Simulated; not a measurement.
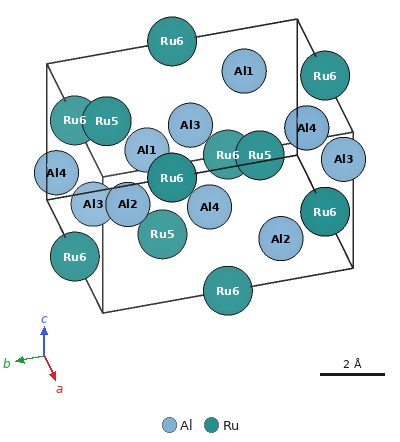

Figure 1. The structure as given in the input (spheres-only view of the cell 2 times as large as that of the calculation, set on its symmetry axes, seen at an oblique angle; atoms are numbered from 1 in the order of the input). An atom can appear more than once, as a periodic image.

# What a change does: single-point calculation on Al₂Ru

System: Al₂Ru (C2, 6 atoms in the cell).
Method of the first run: DFT r2SCAN, scalar-relativistic, plane waves, PAW, no spin polarisation.

The structure derives from a Materials Project entry. Text and figures count atoms from 1; the logs count them from 0 in places.

## Input, the first run
```yaml
crystal:
  lattice:
    - [0.0, 3.9895069958, 4.3914546592]
    - [2.3533615922, 0.0, 4.3914546592]
    - [2.3533615922, 3.9895069958, 0.0]
  atoms:
    - { symbol: Al, position: [0.0790459566, 0.4209540434, 0.0790459566] }
    - { symbol: Al, position: [0.4209540434, 0.0790459566, 0.4209540434] }
    - { symbol: Al, position: [0.1709540434, 0.8290459566, 0.1709540434] }
    - { symbol: Al, position: [0.8290459566, 0.1709540434, 0.8290459566] }
    - { symbol: Ru, position: [0.7386142511, 0.7386142511, 0.7613857489] }
    - { symbol: Ru, position: [0.5, 0.5, 0.5] }
basis:
  ecutwfc: 500
kpoints:
  mp_grid: { grid: [10, 10, 10] }
hamiltonian:
  xc: r2scan
scf:
  occupations: { method: gaussian, width: 0.03 }
output:
  forces: true
  stress: true
  eigenvalues: true
```

Command:
```bash
dft run input.yaml --threads 1 --pin off --max-ram 2560MiB --backend cpu --events-out ev --progress --plain --runs-dir out
```

Hardware: 1 thread of AMD EPYC (Zen 3), 189 GiB of memory available, shared host.

## Output, shortened to warnings, some set-up lines, iterations and results (the first run)
```
Basis set: ecut = 500 eV, 2075 PW (Γ), exchange–correlation on 180×160×144 points (64 copies of the dense FFT grid, shifted against one another)
Symmetry: 2 space group operations
k-points: 282 of 1000 (time reversal used)
Initial density: superposition of atomic densities (neutral atoms: chi_scale 0, normalization atom), corrected by the library's trained network
[...]
SCF iter   1: F=—  HF=-13947.534132 eV  |F-HF|=—  |Δ(HF+E_count)|=         —  Δρ=6.46e-3  dr2=2.79e-2  dr2_τ=5.25e-2  ethr=1.77e-3  ⟨swp⟩=7.3  Hψ=38630  notcnv=0  defer=1
SCF iter   2: F=—  HF=-13947.586695 eV  |F-HF|=—  |Δ(HF+E_count)|=   5.26e-2  Δρ=4.72e-3  dr2=1.79e-2  dr2_τ=1.34e-3  ethr=6.35e-5  ⟨swp⟩=2.0  Hψ=15399  notcnv=0  defer=397
SCF iter   3: F=—  HF=-13947.590408 eV  |F-HF|=—  |Δ(HF+E_count)|=   3.71e-3  Δρ=5.04e-3  dr2=3.70e-2  dr2_τ=3.02e-3  ethr=4.06e-5  ⟨swp⟩=2.0  Hψ=14305  notcnv=0  defer=115
SCF iter   4: F=—  HF=-13947.584654 eV  |F-HF|=—  |Δ(HF+E_count)|=   5.75e-3  Δρ=1.10e-3  dr2=1.74e-3  dr2_τ=1.22e-4  ethr=4.06e-5  ⟨swp⟩=6.5  Hψ=26122  notcnv=0  defer=396
SCF iter   5: F=—  HF=-13947.584694 eV  |F-HF|=—  |Δ(HF+E_count)|=   3.97e-5  Δρ=1.15e-3  dr2=2.10e-3  dr2_τ=1.54e-4  ethr=3.95e-6  ⟨swp⟩=2.3  Hψ=13952  notcnv=0  defer=396
SCF iter   6: F=—  HF=-13947.584511 eV  |F-HF|=—  |Δ(HF+E_count)|=   1.83e-4  Δρ=2.08e-4  dr2=1.59e-5  dr2_τ=1.53e-6  ethr=3.95e-6  ⟨swp⟩=1.7  Hψ=8113  notcnv=0  defer=396
SCF iter   7: F=—  HF=-13947.584526 eV  |F-HF|=—  |Δ(HF+E_count)|=   1.45e-5  Δρ=4.74e-5  dr2=7.25e-7  dr2_τ=8.78e-8  ethr=3.62e-8  ⟨swp⟩=2.0  Hψ=12829  notcnv=0  defer=396
SCF iter   8: F=—  HF=-13947.584527 eV  |F-HF|=—  |Δ(HF+E_count)|=   7.99e-7  Δρ=1.25e-5  dr2=1.14e-7  dr2_τ=8.18e-9  ethr=1.65e-9  ⟨swp⟩=2.0  Hψ=12811  notcnv=0  defer=396
SCF iter   9: F=-13947.584527 eV  HF=-13947.584527 eV  |F-HF|=1.46e-10  |Δ(HF+E_count)|=   2.11e-8  Δρ=3.48e-6  dr2=7.13e-9  dr2_τ=5.89e-10  ethr=2.27e-10  ⟨swp⟩=8.0  …
SCF 1 converged in 9 iterations: F = -13947.584527 eV  dr2 = 7.13e-9
SCF converged after 9 iterations
Free energy (F): -13947.584527 eV
Harris-Foulkes:  -13947.584527 eV  (|F-HF|=1.46e-10)
Internal energy: -13947.584522 eV  (E = F + TS)
E sigma→0 (E₀):  -13947.584524 eV
Entropy (-TS):   -0.000004 eV (-0.001 meV/atom)
Fermi energy:    14.151288 eV
--- Per-component energies (eV) ---
  E_band       = -321.022175
  E_kinetic    = 1134.153921
  E_local      = -4207.941213  (includes V_loc(G=0)·N_el)
  E_nonlocal   = 725.952904
  E_hartree    = 1561.886553
  E_xc         = -521.151088
  E_vxc        = -667.550247  (∫ρ·V_xc dr)
  E_paw        = -8852.438760  (= ΣΔE_a)
  E_vpaw       = -473.061001  (= ΣTr[D̂ρ^β])
  E_aug_tail   = 0.000177  (compensation charges beyond the density's cutoff)
  E_vtau       = 43.649241  (kinetic-family band-sum trace: ∫τ·v_τ [+ j·A + Jᵃ·Aᵃ] dr)
  E_ewald      = -3787.184672
  E_core_change = -0.862343  (= ΣΔE_core)
  E_smearing   = -0.000004  (= −TS)
  E_closure    = -0.000000  (closes the sum)
  Σ components = -13947.584527   (vs F -13947.584527, Δ=0.00e0)
--- Forces (eV/Å), atoms counted from 1 ---
  atom   1  Al     0.04512457    -0.00627269    -0.13344886
  atom   2  Al    -0.04512457     0.00627269    -0.13344886
  atom   3  Al     0.20306088    -0.02857416    -0.43216479
  atom   4  Al    -0.20306088     0.02857416    -0.43216479
  atom   5  Ru     0.00000000     0.00000000     1.68112521
  atom   6  Ru     0.00000000    -0.00000000    -0.54992352
  max |Σ_I F_I| component: 2.56e-5 eV/Å
--- Stress (GPa, compression-positive) ---
        0.309067       0.093415       0.000000
        0.093415       0.276333       0.000000
        0.000000       0.000000       0.772900
  P = ⅓ Tr σ = 0.4528 GPa (4.528 kbar)
```

The input of the second run differs as follows (lines with − go, lines with + come):
```diff
-    - { symbol: Ru, position: [0.7386142511, 0.7386142511, 0.7613857489] }
+    - { symbol: Ru, position: [0.7443071256, 0.7443071256, 0.7556928744] }
+  write_density: true
+  write_potential: true
+  elf: true
+  volumetric_format: npy
```

How does the second run compare with the first run?

With the same functional and potentials, the second run lies 10.5 meV per atom lower. The gap on the mesh goes from 0.09 to 0.17 eV. The pressure goes from 0.45 to 0.10 GPa. The largest force goes from 1.681 to 0.836 eV/Å. The SCF takes 8 iterations against 9.

## Output, shortened to warnings, some set-up lines, iterations and results (the second run)
```
Basis set: ecut = 500 eV, 2075 PW (Γ), exchange–correlation on 180×160×144 points (64 copies of the dense FFT grid, shifted against one another)
Symmetry: 2 space group operations
k-points: 282 of 1000 (time reversal used)
Initial density: superposition of atomic densities (neutral atoms: chi_scale 0, normalization atom), corrected by the library's trained network
[...]
SCF iter   1: F=—  HF=-13947.597365 eV  |F-HF|=—  |Δ(HF+E_count)|=         —  Δρ=6.39e-3  dr2=2.75e-2  dr2_τ=5.21e-2  ethr=1.77e-3  ⟨swp⟩=7.2  Hψ=38549  notcnv=0
SCF iter   2: F=—  HF=-13947.649526 eV  |F-HF|=—  |Δ(HF+E_count)|=   5.22e-2  Δρ=4.66e-3  dr2=1.73e-2  dr2_τ=1.30e-3  ethr=6.24e-5  ⟨swp⟩=2.0  Hψ=15401  notcnv=0  defer=394
SCF iter   3: F=—  HF=-13947.653280 eV  |F-HF|=—  |Δ(HF+E_count)|=   3.75e-3  Δρ=5.01e-3  dr2=3.64e-2  dr2_τ=2.99e-3  ethr=3.94e-5  ⟨swp⟩=2.0  Hψ=14312  notcnv=0  defer=394
SCF iter   4: F=—  HF=-13947.647376 eV  |F-HF|=—  |Δ(HF+E_count)|=   5.90e-3  Δρ=5.71e-4  dr2=2.35e-4  dr2_τ=1.44e-5  ethr=3.94e-5  ⟨swp⟩=2.0  Hψ=12030  notcnv=0  defer=394
SCF iter   5: F=—  HF=-13947.647568 eV  |F-HF|=—  |Δ(HF+E_count)|=   1.92e-4  Δρ=1.09e-3  dr2=1.97e-3  dr2_τ=1.25e-4  ethr=5.35e-7  ⟨swp⟩=2.2  Hψ=12725  notcnv=0  defer=394
SCF iter   6: F=—  HF=-13947.647384 eV  |F-HF|=—  |Δ(HF+E_count)|=   1.84e-4  Δρ=1.96e-4  dr2=2.23e-5  dr2_τ=1.98e-6  ethr=5.35e-7  ⟨swp⟩=2.0  Hψ=10881  notcnv=0  defer=394
SCF iter   7: F=—  HF=-13947.647393 eV  |F-HF|=—  |Δ(HF+E_count)|=   8.76e-6  Δρ=4.81e-5  dr2=8.77e-7  dr2_τ=8.15e-8  ethr=5.07e-8  ⟨swp⟩=2.4  Hψ=12096  notcnv=0  defer=394
SCF iter   8: F=-13947.647394 eV  HF=-13947.647394 eV  |F-HF|=6.54e-9  |Δ(HF+E_count)|=   7.71e-7  Δρ=1.05e-5  dr2=6.09e-8  dr2_τ=5.31e-9  ethr=2.27e-10  ⟨swp⟩=10.5  Hψ=57708 …
SCF 1 converged in 8 iterations: F = -13947.647394 eV  dr2 = 6.09e-8
SCF converged after 8 iterations
Free energy (F): -13947.647394 eV
Harris-Foulkes:  -13947.647394 eV  (|F-HF|=6.54e-9)
Internal energy: -13947.647394 eV  (E = F + TS)
E sigma→0 (E₀):  -13947.647394 eV
Entropy (-TS):   -0.000000 eV (-0.000 meV/atom)
Fermi energy:    14.188155 eV
--- Per-component energies (eV) ---
  E_band       = -321.118912
  E_kinetic    = 1133.926085
  E_local      = -4204.274058  (includes V_loc(G=0)·N_el)
  E_nonlocal   = 725.843462
  E_hartree    = 1560.108419
  E_xc         = -521.106346
  E_vxc        = -667.482479  (∫ρ·V_xc dr)
  E_paw        = -8852.387159  (= ΣΔE_a)
  E_vpaw       = -472.991601  (= ΣTr[D̂ρ^β])
  E_aug_tail   = 0.000178  (compensation charges beyond the density's cutoff)
  E_vtau       = 43.641917  (kinetic-family band-sum trace: ∫τ·v_τ [+ j·A + Jᵃ·Aᵃ] dr)
  E_ewald      = -3788.895630
  E_core_change = -0.862343  (= ΣΔE_core)
  E_smearing   = -0.000000  (= −TS)
  E_closure    = -0.000000  (closes the sum)
  Σ components = -13947.647394   (vs F -13947.647394, Δ=0.00e0)
--- Forces (eV/Å), atoms counted from 1 ---
  atom   1  Al     0.02282830    -0.00340021    -0.06724508
  atom   2  Al    -0.02282830     0.00340021    -0.06724508
  atom   3  Al     0.09903775    -0.00525686    -0.21237420
  atom   4  Al    -0.09903775     0.00525686    -0.21237420
  atom   5  Ru     0.00000000     0.00000000     0.83590512
  atom   6  Ru     0.00000000    -0.00000000    -0.27669907
  max |Σ_I F_I| component: 3.25e-5 eV/Å
--- Stress (GPa, compression-positive) ---
        0.053639       0.051738       0.000000
        0.051737       0.068024       0.000000
        0.000000       0.000000       0.191398
  P = ⅓ Tr σ = 0.1044 GPa (1.044 kbar)
```

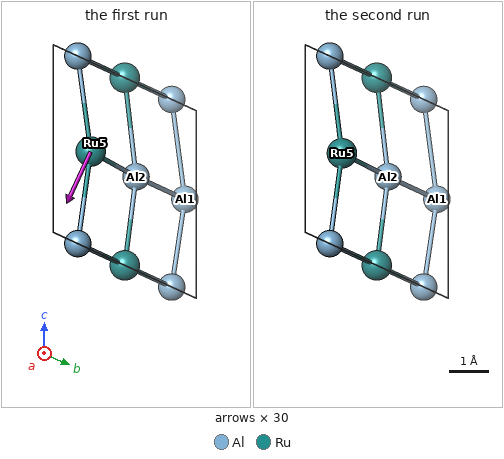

Figure 2. The two input geometries at one scale (ball-and-stick view of the reduced cell, along the a axis). The pink arrows on the first give the shifts of the atoms relative to the cell, magnified 30 times. A Ru atom moves most: 0.050 Å. Al stays in place. The cell stays as it was. Among the contacts that change: Al–Ru 2.656 → 2.613 Å, Al–Ru 2.485 → 2.527 Å.

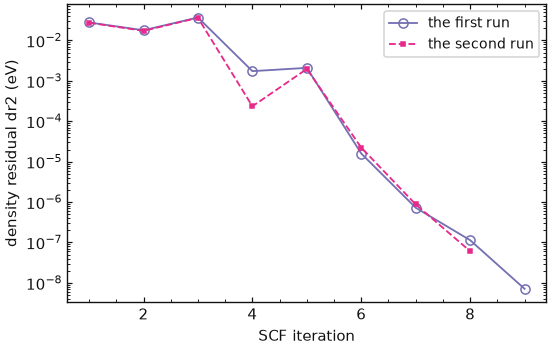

Figure 3. Convergence of the two runs: density residual dr2 against the SCF iteration. The first run takes 9 iterations in all, and the second run takes 8.

## The two runs side by side

| quantity | the first run | the second run |
| --- | --- | --- |
| outcome | converged | converged |
| free energy per atom (eV) | −2324.5974 | −2324.6079 |
| gap on the mesh (eV) | 0.09 | 0.17 |
| pressure (GPa) | 0.45 | 0.10 |
| largest force (eV/Å) | 1.681 | 0.836 |
| SCF iterations | 9 | 8 |
| irreducible k-points | 282 | 282 |
| plane waves at Γ | 2075 | 2075 |
| wall time (shared host) | 4.6 min | 5.3 min |
